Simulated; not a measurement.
GeSe$_{2}$: geometry relaxation (part 1 of 2)

GeSe$_{2}$ (I-42d, 6 atoms in the cell), computed with DFT PBE, scalar-relativistic, plane waves, PAW, PAW set soft_1, no spin polarisation.

The structure derives from a Materials Project entry. Figures and captions count atoms from 1; the log counts them from 0 in places.

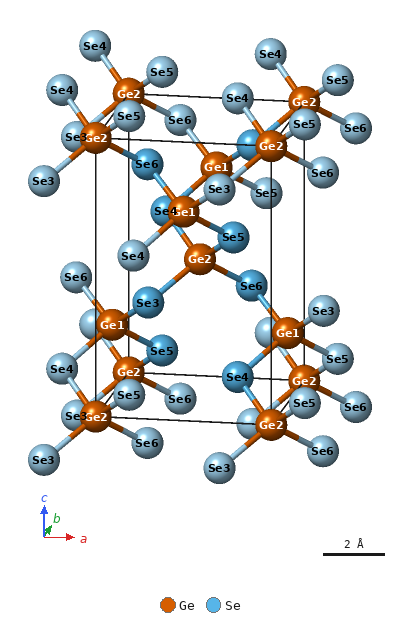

The starting structure (ball-and-stick view of the cell 2 times as large as that of the calculation, set on its symmetry axes, seen at an oblique angle; neighbours outside the cell are drawn fainter; atoms are numbered from 1 in the order of the input). An atom can appear more than once, as a periodic image. Near neighbours in the periodic cell (some may lie outside the picture): Ge has 4 Se at 2.37 Å; Se has 2 Ge at 2.37 Å.

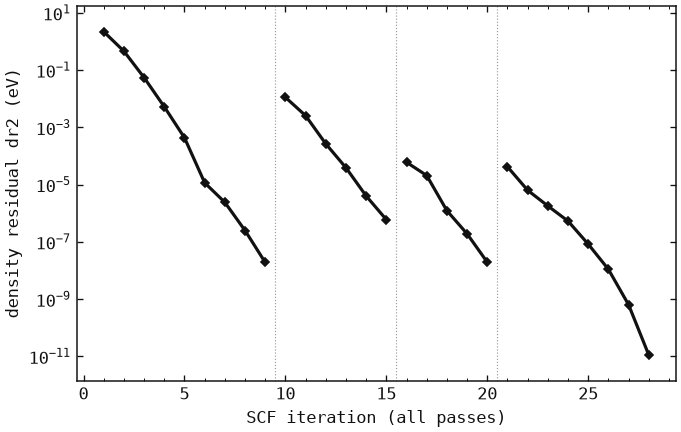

Convergence of the self-consistent field: density residual dr2 against the SCF iteration. The dotted lines part the SCF passes of the relaxation: geometry steps, rejected trials and re-solves on a re-selected basis. The passes take 9, 6, 5 and 8 iterations.

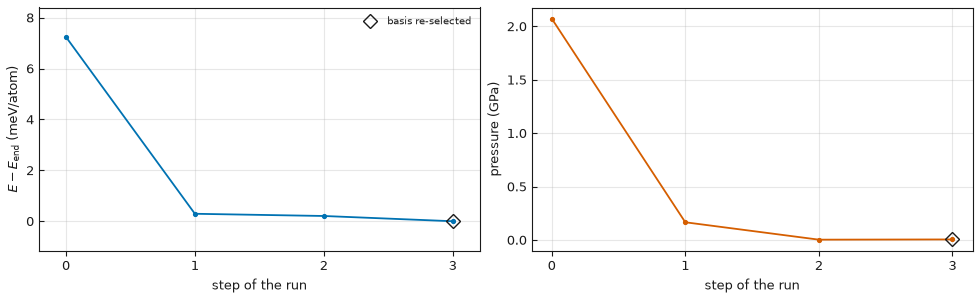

Progress of the relaxation, step by step (the first geometry is step 0 here and step 1 in the log).

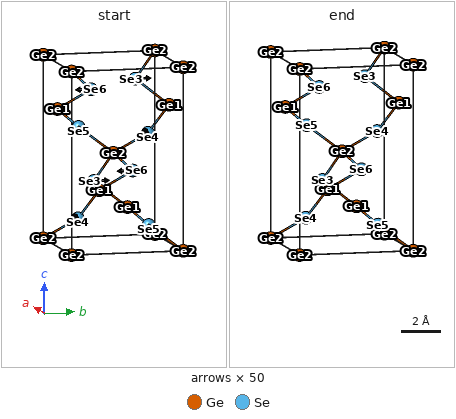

Before (left) and after (right) the relaxation, at one scale (ball-and-stick view of the cell 2 times as large as that of the calculation, set on its symmetry axes, seen at an oblique angle). The black arrows give the displacements (without the part carried along by the change of the cell), magnified 50 times. The largest moves relative to the cell, 0.018 Å, are those of Se3, Se4, Se5 and Se6. Ge stays in place. Cell: a = b 5.937 → 6.042 Å (+1.8 %), c 9.571 → 9.703 Å (+1.4 %). Volume +5.0 %. Among the contacts that change: Ge1–Se3 2.373 → 2.402 Å. The space group stays I-42d (No. 122). After 2 geometry steps the energy has fallen by 7.0 meV per atom. The largest force component goes from 0.3 to 0.0039 eV/Å. Pressure: 2.07 GPa at the start and 0.01 GPa at the end. A last SCF at the same geometry on a re-selected plane-wave basis shifts the energy by −0.2 meV per atom. (Atoms are counted from 1 in the order of the input.)

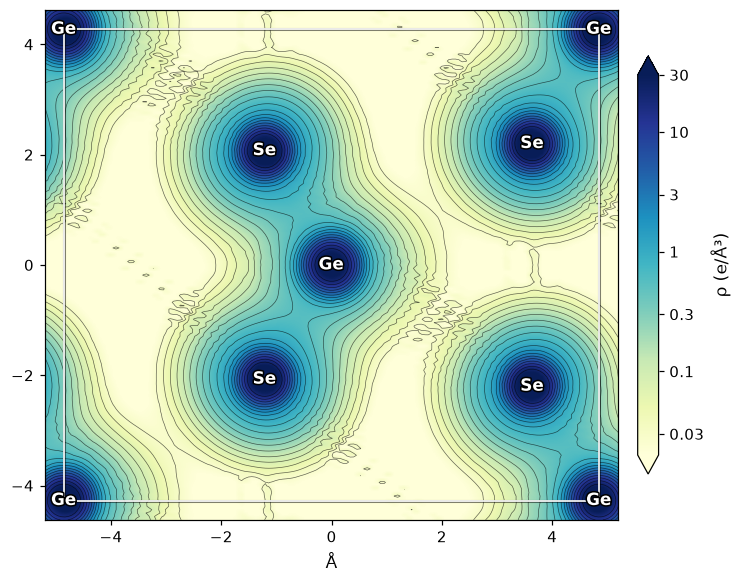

Valence electron density on the (11̄0) plane of the conventional cell. Ge–Se (2.40 Å): the density is about 0.58 e/Å³ at the midpoint. The density dies away to nearly zero in the voids. Core electrons are frozen (PAW), so the fields are smoothed inside the atomic spheres.

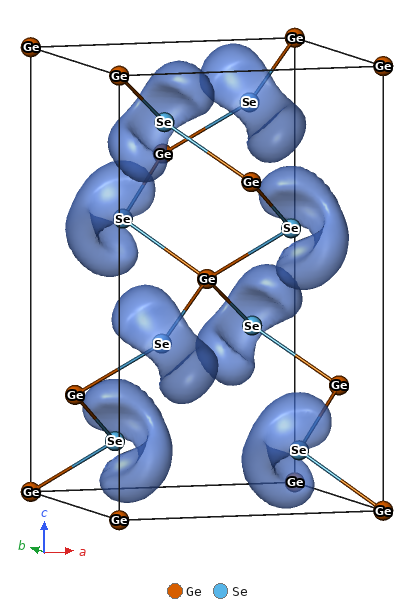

Isosurface of the electron localisation function at 0.8 (blue), seen slightly off an axis. Core shells and regions of very low density are left out. Sticks mark near contacts. The outline is the cell set on symmetry axes. Profiles from the grid: Ge–Se (2.40 Å): the ELF is about 0.75 at the midpoint.

The input that produced these results follows, with the program's output.

Input:
```yaml
crystal:
  lattice:
    - [-2.9683150457, 2.9683150457, 4.7856540259]
    - [2.9683150457, -2.9683150457, 4.7856540259]
    - [2.9683150457, 2.9683150457, -4.7856540259]
  atoms:
    - { symbol: Ge, position: [0.75, 0.25, 0.5] }
    - { symbol: Ge, position: [0.0, 0.0, 0.0] }
    - { symbol: Se, position: [0.63704322, 0.625, 0.51204322] }
    - { symbol: Se, position: [0.375, 0.88704322, 0.01204322] }
    - { symbol: Se, position: [0.875, 0.36295678, 0.98795678] }
    - { symbol: Se, position: [0.11295678, 0.125, 0.48795678] }
basis:
  ecutwfc: 420
kpoints:
  mp_grid: { grid: [6, 6, 6] }
hamiltonian:
  xc: pbe
  pseudopotentials: { kind: paw, paw: { folder: soft_1 } }
scf:
  occupations: { method: gaussian, width: 0.02 }
output:
  forces: true
  stress: true
  eigenvalues: true
  write_density: true
  write_potential: true
  elf: true
  volumetric_format: npy
relax:
  adjacent_minimum: "off"
  f_tol: 0.005
  max_steps: 80
  cell: { stress_tol: 0.05 }
```

Launched with:
```bash
dft run input.yaml --threads 4 --pin off --max-ram 8192MiB --backend cpu --events-out ev --progress --plain --runs-dir out
```

What the program printed:
```
Engine: dft, x86_64-unknown-linux-gnu
Pseudopotentials: kind: paw
Pseudopotential: Ge, paw, valence charge 14, recommended cutoff 420 eV (normal), [file]
Pseudopotential: Se, paw, valence charge 16, recommended cutoff 420 eV (normal), [file]
Functional definition: PBE
  parameter kappa = 0.804
  parameter beta = 0.06672455060314922
  exchange = pbe_x(kappa = kappa, mu = beta*pi^2/3)
  correlation = pbe_c(beta = beta)
Crystal: 6 atoms, lattice volume = 168.664 Å³
Basis set: ecut = 420 eV, 3283 PW (Γ), exchange–correlation on 90×90×90 points (8 copies of the dense FFT grid, shifted against one another)
Bands: 56, of which v1, the nominal top of the filled ones, is band 46 counted from 1 (45 counted from 0)
Symmetry: 8 space group operations
Space group: I-42d (ITA 122), of the structure as read, at distance tolerance 5.5e-5 Å
k-points: 30 of 216 (time reversal used)
Non-local potential: Ge, projectors of the file, l = 0: 2, l = 1: 2, l = 2: 3, l = 3: 1
Non-local potential: Se, projectors of the file, l = 0: 2, l = 1: 2, l = 2: 3, l = 3: 1
PAW form: soft (Blöchl's): semilocal exchange-correlation on the pseudo side does not see the compensation charge
PAW one-centre angular grid: Ge, 590 points (default); XC on 64 Gauss nodes
PAW one-centre angular grid: Se, 590 points (default); XC on 64 Gauss nodes
Initial density: superposition of atomic densities (chi_scale 0.1, normalization cell, long waves kept (reshape's long-wave potential 0.03 eV rms))
Initial wavefunctions: pseudopotential atomic-orbital guess
Functional: x = pbe(κ = 0.804, μ = 0.2195149727645171), c = pbe(β = 0.06672455060314922)
SCF iter   1: F=—  HF=-30468.502780 eV  |F-HF|=—  |Δ(HF+E_count)|=         —  Δρ=3.77e-2  dr2=2.20e0  ethr=3.10e-3  ⟨swp⟩=6.2  Hψ=6281  notcnv=0
preconditioner: auto → Resta (q_TF=auto, 2.466 Å⁻¹)  ε∞=3.5  [insulator: Δε(μ)=1.628 eV  Ē_g=10.227 eV  σ=0.020 eV  W_gap=1.00  n_scr=50 (ndim 8)  ℏωp=16.2 eV  f_vac=0.102  D(μ)=0.00/eV (n_scr^D=0)  ε∞_Penn≈3.5]
SCF iter   2: F=—  HF=-30467.983804 eV  |F-HF|=—  |Δ(HF+E_count)|=   5.19e-1  Δρ=1.94e-2  dr2=4.57e-1  ethr=2.39e-3  ⟨swp⟩=3.0  Hψ=2287  notcnv=0  defer=92
SCF iter   3: F=—  HF=-30467.860763 eV  |F-HF|=—  |Δ(HF+E_count)|=   1.23e-1  Δρ=5.85e-3  dr2=5.46e-2  ethr=4.96e-4  ⟨swp⟩=2.1  Hψ=2578  notcnv=0  defer=92
SCF iter   4: F=—  HF=-30467.832605 eV  |F-HF|=—  |Δ(HF+E_count)|=   2.82e-2  Δρ=1.53e-3  dr2=5.22e-3  ethr=5.93e-5  ⟨swp⟩=3.0  Hψ=2775  notcnv=0  defer=92
SCF iter   5: F=—  HF=-30467.836197 eV  |F-HF|=—  |Δ(HF+E_count)|=   3.59e-3  Δρ=5.00e-4  dr2=4.33e-4  ethr=5.68e-6  ⟨swp⟩=2.0  Hψ=2276  notcnv=0  defer=92
SCF iter   6: F=—  HF=-30467.836870 eV  |F-HF|=—  |Δ(HF+E_count)|=   6.74e-4  Δρ=8.38e-5  dr2=1.16e-5  ethr=4.71e-7  ⟨swp⟩=2.0  Hψ=2217  notcnv=0  defer=92
SCF iter   7: F=—  HF=-30467.836923 eV  |F-HF|=—  |Δ(HF+E_count)|=   5.26e-5  Δρ=4.11e-5  dr2=2.40e-6  ethr=1.26e-8  ⟨swp⟩=2.0  Hψ=3060  notcnv=0  defer=92
SCF iter   8: F=—  HF=-30467.836929 eV  |F-HF|=—  |Δ(HF+E_count)|=   5.92e-6  Δρ=1.11e-5  dr2=2.49e-7  ethr=2.61e-9  ⟨swp⟩=2.0  Hψ=2968  notcnv=0  defer=92
SCF iter   9: F=-30467.836929 eV  HF=-30467.836929 eV  |F-HF|=4.15e-8  |Δ(HF+E_count)|=   5.59e-7  Δρ=3.14e-6  dr2=1.91e-8  ethr=1.09e-10  ⟨swp⟩=15.2  Hψ=12491  notcnv=0
SCF 1 converged in 9 iterations: F = -30467.836929 eV  dr2 = 1.91e-8
  greatest PAW one-centre occupation: 1.000 electrons in one spin orbital (limit 2), on the Se atom at site 5 (counted from 0), in its partial waves of l = 2
relax step   1: F+E_penalty+E_count = -30467.83692938 eV  Δ(F+E_penalty+E_count) = +0.000e0 eV  max|allowed force component| = 2.952e-1 eV/Å  Δτ_max = 0.0000 Å  P = +2.073 GPa  Ω = 168.664 Å³  (9 SCF iters, dr2 threshold 1.00e-7 eV, accepted)
Crystal: 6 atoms, lattice volume = 176.819 Å³
Basis set: ecut = 420 eV, 3457 PW (Γ), exchange–correlation on 90×90×90 points (8 copies of the dense FFT grid, shifted against one another)
Initial density: handed on by an earlier stage of this run
Initial wavefunctions: those handed on with the density
iter 1 solved again at ethr=1.19e-5 eV; its pass at ethr=3.10e-3 eV (dr2=1.09e-2 eV) is discarded
SCF iter   1: F=—  HF=-30467.881177 eV  |F-HF|=—  |Δ(HF+E_count)|=         —  Δρ=2.17e-3  dr2=1.12e-2  ethr=1.19e-5  ⟨swp⟩=3.0  Hψ=8722  notcnv=0
preconditioner: auto → Resta (q_TF=auto, 2.447 Å⁻¹)  ε∞=3.4  [insulator: Δε(μ)=1.659 eV  Ē_g=10.094 eV  σ=0.020 eV  W_gap=1.00  n_scr=50 (ndim 8)  ℏωp=15.8 eV  f_vac=0.174  D(μ)=0.00/eV (n_scr^D=0)  ε∞_Penn≈3.4]
SCF iter   2: F=—  HF=-30467.878825 eV  |F-HF|=—  |Δ(HF+E_count)|=   2.35e-3  Δρ=1.16e-3  dr2=2.56e-3  ethr=1.19e-5  ⟨swp⟩=2.9  Hψ=2426  notcnv=0
SCF iter   3: F=—  HF=-30467.878530 eV  |F-HF|=—  |Δ(HF+E_count)|=   2.95e-4  Δρ=3.40e-4  dr2=2.66e-4  ethr=2.79e-6  ⟨swp⟩=2.1  Hψ=2769  notcnv=0
SCF iter   4: F=—  HF=-30467.878576 eV  |F-HF|=—  |Δ(HF+E_count)|=   4.60e-5  Δρ=1.30e-4  dr2=3.88e-5  ethr=2.89e-7  ⟨swp⟩=2.0  Hψ=2448  notcnv=0
SCF iter   5: F=—  HF=-30467.878606 eV  |F-HF|=—  |Δ(HF+E_count)|=   3.04e-5  Δρ=4.28e-5  dr2=4.01e-6  ethr=4.22e-8  ⟨swp⟩=2.0  Hψ=3060  notcnv=0
SCF iter   6: F=-30467.878614 eV  HF=-30467.878613 eV  |F-HF|=1.04e-6  |Δ(HF+E_count)|=   6.65e-6  Δρ=1.76e-5  dr2=5.98e-7  ethr=6.52e-10  ⟨swp⟩=11.9  Hψ=16362  notcnv=0
SCF 2 converged in 6 iterations: F = -30467.878614 eV  dr2 = 5.98e-7
  greatest PAW one-centre occupation: 1.000 electrons in one spin orbital (limit 2), on the Se atom at site 4 (counted from 0), in its partial waves of l = 2
relax step   2: F+E_penalty+E_count = -30467.87861378 eV  Δ(F+E_penalty+E_count) = -4.168e-2 eV  max|allowed force component| = 3.512e-2 eV/Å  Δτ_max = 0.0190 Å  P = +0.166 GPa  Ω = 176.819 Å³  energy of the carried Pulay correction = -1.126e-3 eV  (6 SCF iters, dr2 threshold 6.00e-7 eV, accepted)
Crystal: 6 atoms, lattice volume = 177.111 Å³
Basis set: ecut = 420 eV, 3441 PW (Γ), exchange–correlation on 90×90×90 points (8 copies of the dense FFT grid, shifted against one another)
iter 1 solved again at ethr=6.06e-8 eV; its pass at ethr=3.10e-3 eV (dr2=5.57e-5 eV) is discarded
SCF iter   1: F=—  HF=-30467.879140 eV  |F-HF|=—  |Δ(HF+E_count)|=         —  Δρ=1.95e-4  dr2=6.04e-5  ethr=6.06e-8  ⟨swp⟩=3.0  Hψ=7996  notcnv=0
preconditioner: auto → Resta (q_TF=auto, 2.446 Å⁻¹)  ε∞=3.5  [insulator: Δε(μ)=1.628 eV  Ē_g=10.075 eV  σ=0.020 eV  W_gap=1.00  n_scr=50 (ndim 8)  ℏωp=15.8 eV  f_vac=0.168  D(μ)=0.00/eV (n_scr^D=0)  ε∞_Penn≈3.5]
SCF iter   2: F=—  HF=-30467.879132 eV  |F-HF|=—  |Δ(HF+E_count)|=   8.19e-6  Δρ=1.08e-4  dr2=2.08e-5  ethr=6.06e-8  ⟨swp⟩=2.0  Hψ=3055  notcnv=0
SCF iter   3: F=—  HF=-30467.879133 eV  |F-HF|=—  |Δ(HF+E_count)|=   1.19e-6  Δρ=2.28e-5  dr2=1.23e-6  ethr=2.26e-8  ⟨swp⟩=2.0  Hψ=2155  notcnv=0
SCF iter   4: F=—  HF=-30467.879133 eV  |F-HF|=—  |Δ(HF+E_count)|=   6.53e-8  Δρ=1.08e-5  dr2=1.91e-7  ethr=1.34e-9  ⟨swp⟩=2.0  Hψ=3060  notcnv=0
SCF iter   5: F=-30467.879134 eV  HF=-30467.879134 eV  |F-HF|=1.45e-8  |Δ(HF+E_count)|=   3.11e-7  Δρ=2.71e-6  dr2=1.95e-8  ethr=1.38e-10  ⟨swp⟩=10.4  Hψ=12186  notcnv=0
SCF 3 converged in 5 iterations: F = -30467.879134 eV  dr2 = 1.95e-8
  greatest PAW one-centre occupation: 1.000 electrons in one spin orbital (limit 2), on the Se atom at site 3 (counted from 0), in its partial waves of l = 2
```

Time and hardware: a run of the PBE cell relaxation behind this (6 atoms in its input) took 63 s (wall time) on 4 threads of Arm Neoverse N1, with a peak memory of 0.66 GiB. The host was shared, and the program was a development build.
